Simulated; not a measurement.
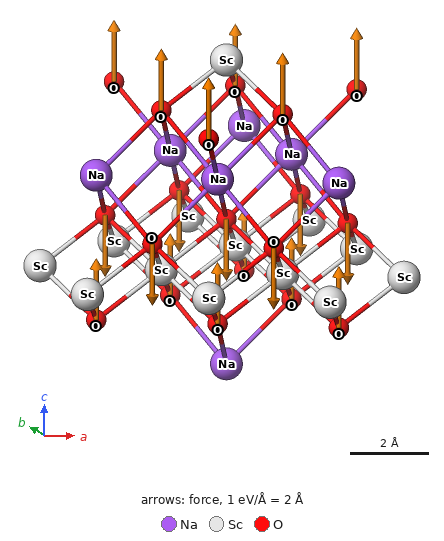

Starting geometry of a crystal of NaScO$_{2}$ (set up in R-3m) (coarse preliminary run) with the computed forces as orange arrows. A ball-and-stick model of the atoms within 5.0 Å of the atom that moves most (axes of the conventional cell (3 times the calculation's cell)), seen slightly off an axis. Lengths and directions refer to the drawn axes.

These are results of an electronic-structure code, DFT PBE, scalar-relativistic, plane waves, PAW, not measurements.

The input:
```yaml
crystal:
  lattice:
    - [1.5830007733, 0.9139459226, 5.42333]
    - [-1.5830007733, 0.9139459226, 5.42333]
    - [0.0, -1.8278918452, 5.42333]
  atoms:
    - { symbol: Na, position: [0.5, 0.5, 0.5] }
    - { symbol: Sc, position: [0.0, 0.0, 0.0] }
    - { symbol: O, position: [0.262, 0.262, 0.262] }
    - { symbol: O, position: [0.738, 0.738, 0.738] }
basis:
  ecutwfc: 420
kpoints:
  mp_grid: { grid: [9, 9, 9] }
hamiltonian:
  xc: pbe
scf:
  occupations: { method: gaussian, width: 0.1 }
output:
  forces: true
  stress: true
  eigenvalues: true
relax:
  adjacent_minimum: "off"
  f_tol: 0.05
  max_steps: 80
  cell: { stress_tol: 0.5 }
```

Launched with:
```bash
dft run input.yaml --threads 1 --pin off --max-ram 2560MiB --backend cpu --events-out ev --progress --plain --runs-dir out
```

Is this structure relaxed? If not, where do the atoms go?

Answer. It isn't relaxed: the largest force vector, on O atoms, is 0.83 eV/Å. The atoms end up moving mostly along the starting forces (cosine between the two patterns 1.00). The largest moves relative to the cell, 0.063 Å, are those of O3 and O4. O4 goes along −c. Na and Sc stay in place. The volume changes by +1.5 %, with a = b 3.166 → 3.176 Å (+0.3 %), c 16.270 → 16.414 Å (+0.9 %). Among the contacts that change: Na1–O3 2.397 → 2.452 Å, Na1–Sc2 3.270 → 3.293 Å, Sc2–O3 2.165 → 2.143 Å, Sc2–Sc2 3.166 → 3.176 Å. Among the angles between lasting bonds that change: Na1–O3–Sc2 172.1° → 169.6°. The space group stays R-3m (No. 166). After 2 accepted moves (3 points after the start) the energy has fallen by 12.1 meV per atom. The largest force component goes from 0.83 to 0.03 eV/Å. Pressure: −0.68 GPa at the start and 0.38 GPa at the end. At 1 point the geometry stayed and the basis and grid were re-selected for the new cell (energy shift of 0.6 meV per atom at most each time). The run took 84 s on 1 thread of Intel(R) Xeon(R) Processor @ 2.50GHz (Skylake/Cascade Lake), with other jobs on the host, peak memory 0.41 GiB.
